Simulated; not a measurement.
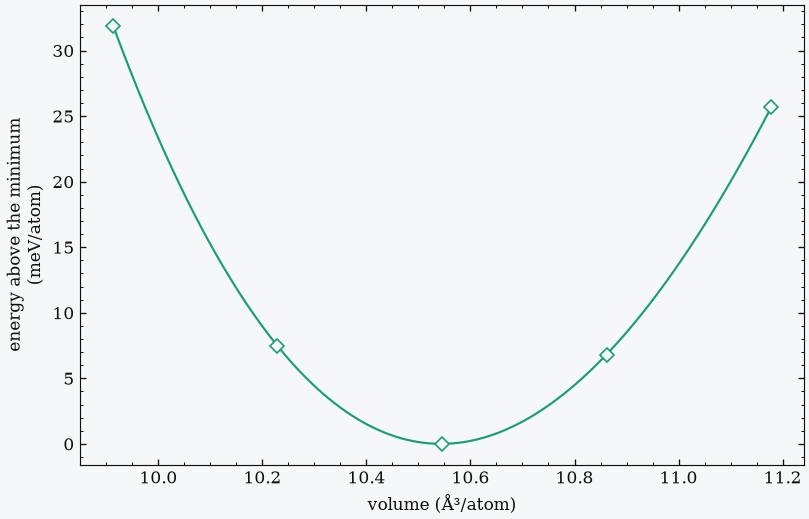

The plot gives the computed energy above the minimum against volume for CoSi, space group P2_13 (No. 198).

Structure:
```
Co Si
1.0
     4.38583    0.00000    0.00000
     0.00000    4.38583    0.00000
     0.00000    0.00000    4.38583
Co Si
4 4
Direct
  0.14564 0.14564 0.14564
  0.35436 0.85436 0.64564
  0.64564 0.35436 0.85436
  0.85436 0.64564 0.35436
  0.84333 0.84333 0.84333
  0.65667 0.15667 0.34333
  0.34333 0.65667 0.15667
  0.15667 0.34333 0.65667
```

How it was computed, with an electronic-structure code: third-order Birch-Murnaghan fit to density functional energies at scaled volumes of the given relaxed cell, shape and atoms relaxed at each volume; energies count from the fitted minimum; plane waves with PAW datasets, Γ-centred k mesh. Level: PBEsol, no spin polarisation.

| setting | value |
| --- | --- |
| wave cutoff | 420 eV |
| k mesh | 8×8×8 |
| occupations | Gaussian |
| smearing width | 0.1 eV |

How stiff is the solid, and where is its volume at rest?

Answer. A third-order Birch–Murnaghan fit gives V0 = 10.54 Å³/atom, B0 = 241 GPa and B′ = 4.8.

Is there a gap?

Answer. No, the levels on the k mesh show a metal at every point.

Keep in mind: no spin polarisation, a magnetic state may lie lower.

Wall-clock times with 8 atoms in the input, where recorded: PBEsol relaxation (4 runs), 35 to 38 s each on 2 threads of Arm Neoverse V1; PBEsol cell relaxation, 43 s on 2 threads of Intel Xeon Platinum 8488C (Sapphire Rapids). This isn't a like-for-like benchmark. The hosts were shared with other jobs. The program was a development build.
